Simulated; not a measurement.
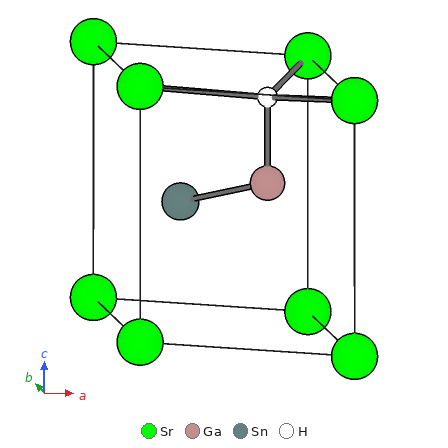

System: SrGaSnH, space group P3m1 (No. 156). The picture shows the conventional cell.

Structure:
```
Sr Ga Sn H
1.0
     4.48290    0.00000    0.00000
    -2.24150    3.88230    0.00000
     0.00000    0.00000    5.19120
Sr Ga Sn H
1 1 1 1
Direct
  0.00000 0.00000 0.00000
  0.66667 0.33333 0.60060
  0.33333 0.66667 0.45210
  0.66667 0.33333 0.93660
```

One of the inputs:
```
crystal:
  lattice:
    - [4.5125910009, 0.0, 0.0]
    - [-2.2562955004, 3.9080184436, 0.0]
    - [0.0, 0.0, 5.2255798099]
  atoms:
    - { symbol: Sr, position: [0.0, 0.0, 0.0] }
    - { symbol: Ga, position: [0.6666666667, 0.3333333333, 0.6006] }
    - { symbol: Sn, position: [0.3333333333, 0.6666666667, 0.4521] }
    - { symbol: H, position: [0.6666666667, 0.3333333333, 0.9366] }
kpoints:
  mp_grid: { grid: [7, 7, 5] }
scf:
  occupations: { method: fermi_dirac, width: 0.03 }
hamiltonian:
  xc: lda
  pseudopotentials: { kind: all_electron, datasets: crystal }
output:
  forces: true
  stress: true
  eigenvalues: true
  efg: { contact_densities: true }
```

Run as:
```bash
dft run input.yaml --threads 1 --pin off --max-ram 4096MiB --backend cpu --events-out ev --progress --plain --runs-dir out
```

Calculation: periodic Kohn-Sham DFT of a crystal at fixed atoms, scaled to the stated factor times the given cell; pressure positive in compression. Level: LDA.

```tsv
setting	value
method	all-electron PAW
relativity	scalar
k mesh	7×7×5
occupations	Fermi–Dirac
smearing width	0.03 eV
nucleus	Gaussian
```

V(given) is 22.59 Å³/atom.

Describe the result: the pressure and largest field gradient Vzz against V/V(given). The V/V(given) takes the values 0.96, 0.99, 1.02, 1.06.

The pressure falls from −2.342 GPa at V/V(given) 0.96 to −5.744 GPa at 1.06. The largest field gradient Vzz falls from −10.478 1e21 V/m² at V/V(given) 0.96 to −10.652 1e21 V/m² at 1.06.

```
V/V(given)  pressure (GPa)  largest field gradient Vzz (1e21 V/m²)
      0.96          -2.342                                 -10.478
      0.99          -3.591                                 -10.564
      1.02          -4.629                                 -10.619
      1.06          -5.744                                 -10.652
```

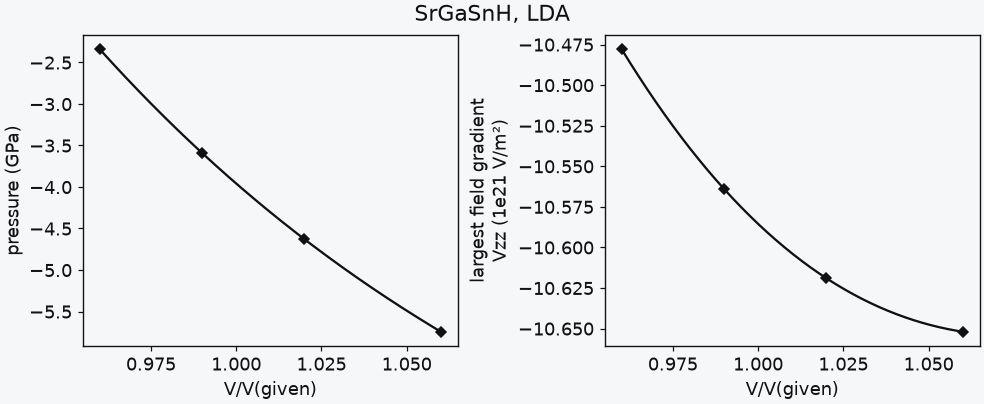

Caveats: field gradient without spin-orbit coupling on heavy atoms; small gap, it may come from the mesh; the volumes run don't bracket the minimum of the energy, so any equilibrium value is extrapolated; the atomic fractions, and in a volume scan the shape, are frozen while scaling, which makes layered, chain and framework solids too stiff.

Cost: 4 timed runs behind this (inputs of 4 atoms) needed 28 to 29 s of wall time each, on one thread of Arm Neoverse V1. The hosts were shared with other jobs. The program was a development build.
